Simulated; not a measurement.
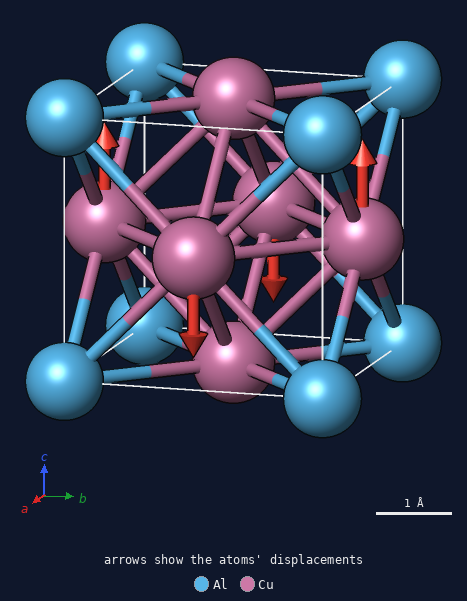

Lattice vibrations of solid AlCu3, space group Pm-3m (No. 221), at the zone centre. The optical levels lie at 165 (×3), 199 (×3), 303 (×3) cm⁻¹. One mode is drawn. Displacements are drawn as red arrows; their common scale and sign are arbitrary. A ball-and-stick model of the cell of the calculation, seen slightly off an axis.

Level of theory: DFT PBEsol, scalar-relativistic, plane waves, PAW. Settings: plane-wave cutoff 420 eV; k-point mesh 14 × 14 × 14; occupations gaussian; smearing width 0.15 eV; no spin polarisation.

> To which level does it belong?

The level at 165 cm⁻¹. This is the T₂u mode (triply degenerate; one member of the set is drawn), the lowest optical level, silent by symmetry (neither infrared- nor Raman-active). The Al atoms stay at rest; atoms of one kind move against one another, with no net shift of their sublattice.

Time and hardware: the PBEsol phonon run behind this took 43 s (wall time) on 2 threads of Intel Xeon 6975P-C (Granite Rapids), with a peak memory of 1.2 GiB. The host was shared with other jobs. The program was a development build.
